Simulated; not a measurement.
Single-point calculation, with input and output: NaFeO2

NaFeO2 (R-3m, 4 atoms in the cell), computed with DFT PBE, scalar-relativistic, plane waves, PAW.

The structure derives from an entry of the Crystallography Open Database. The run did not end well. It belongs to a series of runs on one base structure; here: flat spin spiral, q = 0.5 H_2.

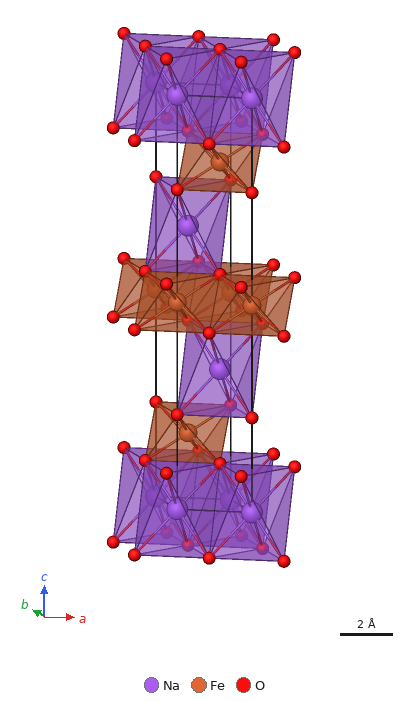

Figure 1. The structure as given in the input (polyhedral view of the cell 3 times as large as that of the calculation, set on its symmetry axes, seen slightly off an axis; polyhedra are completed across the faces of the cell).

Outcome:

```tsv
quantity	value
outcome	stopped at the time limit
space group (tolerance 0.01 Å)	R-3m (166)
hardware	4 threads of Arm Neoverse V2, 24 GiB of memory available, shared host
wall time	2.8 min (CPU time 11 min)
peak memory	3.7 GiB
```

Diagnosis:

The run was cut off by its time limit, so the output is incomplete.

The input:
```yaml
crystal:
  lattice:
    - [1.4922295041, 0.8615391059, 5.4340698465]
    - [-1.4922295041, 0.8615391059, 5.4340698465]
    - [0.0, -1.7230782118, 5.4340698465]
  atoms:
    - { symbol: Na, position: [0.0, 0.0, 0.0] }
    - { symbol: Fe, position: [0.5, 0.5, 0.5], spin: 0.98, spin_axis: [1.0, 0.0, 0.0] }
    - { symbol: O, position: [0.2283408052, 0.2283408052, 0.2283408052] }
    - { symbol: O, position: [0.7716591948, 0.7716591948, 0.7716591948] }
basis:
  ecutwfc: 420
  ecutrho_ratio: 4
kpoints:
  mp_grid: { grid: [14, 14, 14] }
hamiltonian:
  xc: pbe
scf:
  occupations: { method: gaussian, width: 0.05 }
output:
  forces: true
  stress: false
  eigenvalues: true
  populations: true
magnetization:
  noncollinear: true
  spin_orbit: false
  spin_spiral: { q: [0.40828793, 0.09171207, 0.25] }
```

Launch command:
```bash
dft run input.yaml --threads 4 --pin off --max-ram 9216MiB --backend cpu --events-out ev --progress --plain --runs-dir out
```

Output:
```
basis.fft_grid_basis auto: the FFT boxes are laid along the combinations [[1, 0, -1], [0, 1, -1], [0, 0, 1]] of the cell's own vectors, 2.984, 2.984 and 5.701 Å long. The dense box has 24×24×45 points. Along the cell's own vectors, as sized, it would have 45×45×45, 3.52 times as many. basis.fft_grid_basis: typed keeps the cell's own vectors: state it where this run's energies or levels are differenced outside the engine with another run's, or held beside a run that keeps those vectors.
Engine: dft, aarch64-unknown-linux-gnu
Pseudopotentials: kind: paw
Pseudopotential: Na, paw, valence charge 9, recommended cutoff 420 eV (normal), Na.paw
Pseudopotential: Fe, paw, valence charge 16, recommended cutoff 420 eV (normal), Fe.paw
Pseudopotential: O, paw, valence charge 6, recommended cutoff 420 eV (normal), O.paw
Functional definition: PBE
  parameter kappa = 0.804
  parameter beta = 0.06672455060314922
  exchange = pbe_x(kappa = kappa, mu = beta*pi^2/3)
  correlation = pbe_c(beta = beta)
Crystal: 4 atoms, lattice volume = 41.917 Å³
Basis set: ecut = 420 eV, 799 PW (Γ), FFT grids on a1−a3, a2−a3, a3, exchange–correlation on 48×48×90 points (8 copies of the dense FFT grid, shifted against one another)
Bands: 46, of which v1, the nominal top of the filled ones, is band 37 counted from 1 (36 counted from 0)
Symmetry: 1 space group operations
k-points: 1376 of 2744
Spin spiral: q = (0.40828793, 0.09171207, 0.25) of the reciprocal vectors; moments are told in the frame that turns with it, a site's in that at the site
Non-local potential: Na, projectors of the file, l = 0: 3, l = 1: 2, l = 2: 1
Non-local potential: Fe, projectors of the file, l = 0: 3, l = 1: 2, l = 2: 3, l = 3: 1
Non-local potential: O, projectors of the file, l = 0: 2, l = 1: 2, l = 2: 1
PAW form: soft (Blöchl's): semilocal exchange-correlation on the pseudo side does not see the compensation charge
PAW one-centre angular grid: Na, 110 points (default); XC on 64 Gauss nodes
PAW one-centre angular grid: Fe, 590 points (default); XC on 64 Gauss nodes
PAW one-centre angular grid: O, 110 points (default); XC on 64 Gauss nodes
Initial density: superposition of atomic densities (chi_scale 0.1, normalization cell, long waves kept (reshape's long-wave potential 0.17 eV rms))
Starting moments: Σ|m| = 0.98 μB on 1 of 4 sites
Initial wavefunctions: pseudopotential atomic-orbital guess
Functional: x = pbe(κ = 0.804, μ = 0.2195149727645171), c = pbe(β = 0.06672455060314922)
SCF iter   1: F=—  HF=-7104.883222 eV  |F-HF|=—  |Δ(HF+E_count)|=         —  Δρ=2.72e-1  dr2=2.78e1  dr2_m=1.02e-1  ethr=3.10e-3  |M|=6.43e-1 ∫|m|=7.17e-1 μB  |m|>n=0.0e0 m-floor=0.0e0 τ_xc=1.7e-3 mc-row=0.0e0  β_m=0.30  ⟨swp⟩=6.5  Hψ=269195  notcnv=0  defer=468
preconditioner: auto → Kerker (q_TF=auto, 2.672 Å⁻¹)  [metal: Δε(μ)=0.000 eV  Ē_g=14.175 eV  σ=0.050 eV  W_gap=0.00  n_scr=16 (ndim 8)  ℏωp=29.8 eV  f_vac=0.000  D(μ)=5.93/eV (n_scr^D=98)]
spin=Noncollinear: Kerker preconditioning applied to the charge; magnetization (m_x, m_y, m_z) channels mix plain (no charge-response kernel on spin).
SCF iter   2: F=—  HF=-7102.785462 eV  |F-HF|=—  |Δ(HF+E_count)|=    2.10e0  Δρ=1.38e-1  dr2=5.00e0  dr2_m=9.94e-2  ethr=3.10e-3  |M|=1.01e0 ∫|m|=1.09e0 μB  |m|>n=0.0e0 m-floor=0.0e0 τ_xc=1.2e-3 mc-row=0.0e0  β_m=1.00  ⟨swp⟩=5.0  Hψ=165445  notcnv=0  defer=3879
SCF iter   3: F=—  HF=-7102.181461 eV  |F-HF|=—  |Δ(HF+E_count)|=   6.04e-1  Δρ=6.66e-2  dr2=9.15e-1  dr2_m=1.43e-2  ethr=3.10e-3  |M|=1.02e0 ∫|m|=1.11e0 μB  |m|>n=0.0e0 m-floor=0.0e0 τ_xc=8.9e-3 mc-row=0.0e0  β_m=1.00  ⟨swp⟩=3.0  Hψ=130165  notcnv=0  defer=4385
SCF iter   4: F=—  HF=-7102.277507 eV  |F-HF|=—  |Δ(HF+E_count)|=   9.60e-2  Δρ=4.96e-2  dr2=7.63e-1  dr2_m=2.00e-2  ethr=2.47e-3  |M|=9.94e-1 ∫|m|=1.09e0 μB  |m|>n=0.0e0 m-floor=0.0e0 τ_xc=7.1e-3 mc-row=0.0e0  β_m=0.30  ⟨swp⟩=3.0  Hψ=136271  notcnv=0  defer=4789
SCF iter   5: F=—  HF=-7102.162190 eV  |F-HF|=—  |Δ(HF+E_count)|=   1.15e-1  Δρ=1.51e-2  dr2=1.12e-1  dr2_m=8.39e-3  ethr=2.06e-3  |M|=1.02e0 ∫|m|=1.12e0 μB  |m|>n=0.0e0 m-floor=0.0e0 τ_xc=5.1e-3 mc-row=0.0e0  β_m=1.00  ⟨swp⟩=3.0  Hψ=91052  notcnv=0  defer=4754
```

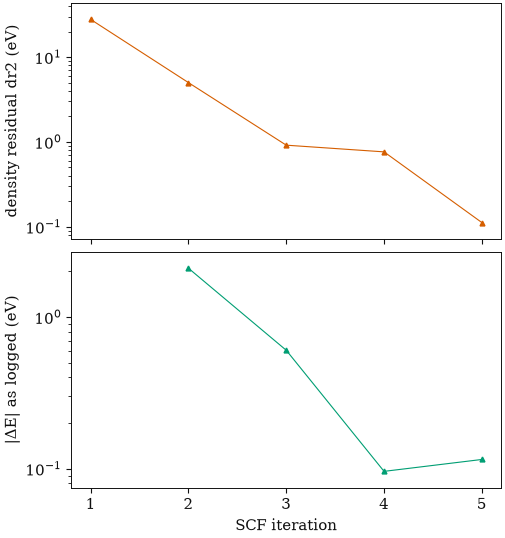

Figure 2. Convergence of the self-consistent field: density residual dr2 and size of the energy change against the SCF iteration. The run ended after 5 iterations.
